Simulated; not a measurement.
# A series of single points on Ta

System: Ta (P4/nmm, 2 atoms in the cell).
Method: DFT r2SCAN, scalar-relativistic, plane waves, PAW, no spin polarisation.

The 5 runs differ only in the geometry, by a shift of atoms along one path in a fixed cell. The shift s is measured from run 3: Ta1 moves along the Cartesian direction (1.00, 0.00, 0.00), and Ta2 with it in fixed proportion. The structure derives from an entry of the Crystallography Open Database.

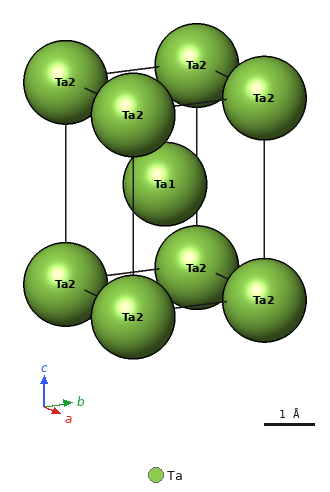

Figure 1. The structure of run 3 (spheres-only view of the cell of the calculation, seen at an oblique angle; atoms are numbered from 1 in the order of the input). An atom can appear more than once, as a periodic image.

### Input of run 3
```yaml
crystal:
  lattice:
    - [0.0, -2.11, -2.11]
    - [0.0, 2.11, -2.11]
    - [4.22, 0.0, 0.0]
  atoms:
    - { symbol: Ta, position: [0.5, 0.5, 0.5177725118] }
    - { symbol: Ta, position: [0.0, 0.0, -0.0177725118] }
basis:
  ecutwfc: 500
kpoints:
  mp_grid: { grid: [16, 16, 12] }
hamiltonian:
  xc: r2scan
scf:
  occupations: { method: gaussian, width: 0.15 }
output:
  forces: true
  stress: true
  eigenvalues: true
```

Command:
```bash
dft run input.yaml --threads 2 --pin off --max-ram 5120MiB --backend cpu --events-out ev --progress --plain --runs-dir out
```

Lattice vectors (Å) and fractional positions of run 3:
```
   0.000000   -2.110000   -2.110000
   0.000000    2.110000   -2.110000
   4.220000    0.000000    0.000000
Ta  0.500000  0.500000  0.517773
Ta  0.000000  0.000000 -0.017773
```

Run 4 differs from it as follows:
```diff
-    - { symbol: Ta, position: [0.5, 0.5, 0.5177725118] }
-    - { symbol: Ta, position: [0.0, 0.0, -0.0177725118] }
+    - { symbol: Ta, position: [0.5, 0.5, 0.5266587678] }
+    - { symbol: Ta, position: [0.0, 0.0, -0.0266587678] }
```

### Results, with one run withheld

| run | shift s of Ta1 (Å) | free energy per atom, from the lowest run given (meV) | pressure (GPa) | force along the path (eV/Å) |
| --- | --- | --- | --- | --- |
| 1 | −0.2250 | 212.67 | 4.26 | 6.551 |
| 2 | −0.0375 | 0.00 | −1.38 | −1.312 |
| 3 | 0.0000 | 38.39 | −0.40 | −2.823 |
| 4 | 0.0375 | ? | ? | ? |
| 5 | 0.1125 | 352.31 | 7.86 | −8.299 |

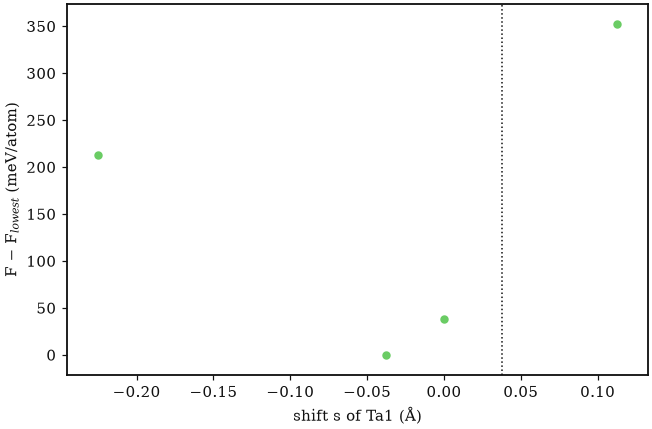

Figure 2. Free energy per atom of the runs given; the dotted line marks run 4.

Estimate the energy of run 4 from the others.

A quadratic polynomial in the coordinate, fitted to the 4 runs given, misses them by at most 3.34 meV per atom. With x = s + 0.0375, it reads F = −3.0047 + 802.16 x + 10419 x² (meV per atom). At run 4 it gives 115.76 meV per atom, and the run itself gives 107.82. The slope of the fit gives a force −dF/ds of −4.730 eV/Å along the path (summed over the atoms that move), and the printed forces give −4.626 eV/Å. The fit has its minimum at s = −0.0760 Å. The fit misses that run by 7.94 meV per atom.

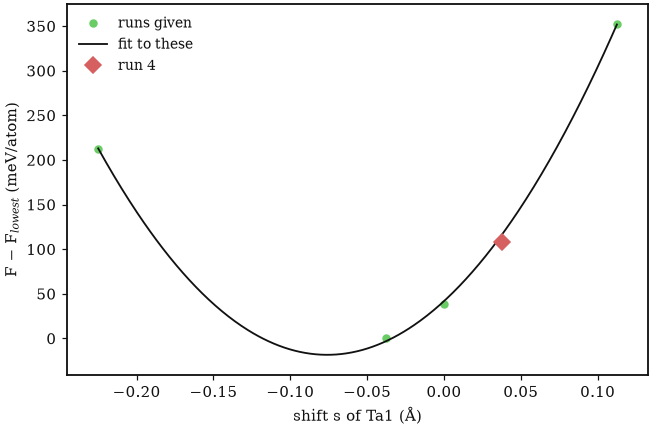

Figure 3. The fit and the withheld run.

### Output, shortened to warnings, some set-up lines, iterations and results (run 4)
```
Basis set: ecut = 500 eV, 999 PW (Γ), exchange–correlation on 96×96×128 points (64 copies of the dense FFT grid, shifted against one another)
Symmetry: 16 space group operations
k-points: 315 of 3072
Initial density: superposition of atomic densities (neutral atoms: chi_scale 0, normalization atom), corrected by the library's trained network
[...]
SCF iter   1: F=—  HF=-19887.890230 eV  |F-HF|=—  |Δ(HF+E_count)|=         —  Δρ=8.11e-3  dr2=2.46e-2  dr2_τ=3.18e-2  ethr=1.77e-3  ⟨swp⟩=5.1  Hψ=25848  notcnv=0
SCF iter   2: F=—  HF=-19887.922447 eV  |F-HF|=—  |Δ(HF+E_count)|=   3.22e-2  Δρ=5.50e-3  dr2=1.18e-2  dr2_τ=7.22e-4  ethr=9.46e-5  ⟨swp⟩=2.2  Hψ=9649  notcnv=0
SCF iter   3: F=—  HF=-19887.923465 eV  |F-HF|=—  |Δ(HF+E_count)|=   1.02e-3  Δρ=6.65e-4  dr2=1.57e-4  dr2_τ=3.82e-5  ethr=4.52e-5  ⟨swp⟩=2.0  Hψ=6987  notcnv=0
SCF iter   4: F=—  HF=-19887.923471 eV  |F-HF|=—  |Δ(HF+E_count)|=   5.96e-6  Δρ=4.56e-4  dr2=2.94e-5  dr2_τ=8.64e-6  ethr=6.02e-7  ⟨swp⟩=2.2  Hψ=8452  notcnv=0
SCF iter   5: F=—  HF=-19887.923493 eV  |F-HF|=—  |Δ(HF+E_count)|=   2.25e-5  Δρ=6.93e-5  dr2=1.57e-6  dr2_τ=1.07e-6  ethr=1.13e-7  ⟨swp⟩=3.0  Hψ=9625  notcnv=0
SCF iter   6: F=—  HF=-19887.923493 eV  |F-HF|=—  |Δ(HF+E_count)|=   5.86e-7  Δρ=2.50e-5  dr2=1.99e-7  dr2_τ=2.03e-8  ethr=6.02e-9  ⟨swp⟩=2.1  Hψ=8877  notcnv=0
SCF iter   7: F=-19887.923493 eV  HF=-19887.923493 eV  |F-HF|=4.77e-9  |Δ(HF+E_count)|=   5.67e-8  Δρ=7.01e-6  dr2=9.82e-9  dr2_τ=1.60e-9  ethr=3.85e-10  ⟨swp⟩=5.8  Hψ=22108  …
SCF 1 converged in 7 iterations: F = -19887.923493 eV  dr2 = 9.82e-9
SCF converged after 7 iterations
Free energy (F): -19887.923493 eV
Harris-Foulkes:  -19887.923493 eV  (|F-HF|=4.77e-9)
Internal energy: -19887.899224 eV  (E = F + TS)
E sigma→0 (E₀):  -19887.911359 eV
Entropy (-TS):   -0.024268 eV (-12.134 meV/atom)
Fermi energy:    18.017148 eV
--- Per-component energies (eV) ---
  E_band       = -256.670479
  E_kinetic    = 732.403377
  E_local      = -1171.153967  (includes V_loc(G=0)·N_el)
  E_nonlocal   = 29.220373
  E_hartree    = 406.893771
  E_xc         = -408.156186
  E_vxc        = -443.019508  (∫ρ·V_xc dr)
  E_paw        = -16845.533577  (= ΣΔE_a)
  E_vpaw       = -240.204421  (= ΣTr[D̂ρ^β])
  E_aug_tail   = 0.000157  (compensation charges beyond the density's cutoff)
  E_vtau       = 22.296073  (kinetic-family band-sum trace: ∫τ·v_τ [+ j·A + Jᵃ·Aᵃ] dr)
  E_ewald      = -2630.060612
  E_core_change = -1.512561  (= ΣΔE_core)
  E_smearing   = -0.024268  (= −TS)
  E_closure    = -0.000000  (closes the sum)
  Σ components = -19887.923493   (vs F -19887.923493, Δ=0.00e0)
--- Forces (eV/Å), atoms counted from 1 ---
  atom   1  Ta    -2.31311063     0.00000000     0.00000000
  atom   2  Ta     2.31311063    -0.00000000     0.00000000
  max |Σ_I F_I| component: 3.47e-18 eV/Å
--- Stress (GPa, compression-positive) ---
        3.707231      -0.000000       0.000000
       -0.000000       0.364044       0.000000
        0.000000      -0.000000       0.364044
  P = ⅓ Tr σ = 1.4784 GPa (14.784 kbar)
```

Notes: Spin–orbit coupling is left out, which matters for Ta.

Run times: 5 timed runs behind this (r2SCAN single point; inputs of 2 atoms) took 19 to 23 s of wall time each (median 22 s), on 2 threads of Intel Xeon at 2.5 GHz (Skylake/Cascade Lake). The hosts were shared, and the program was a development build.
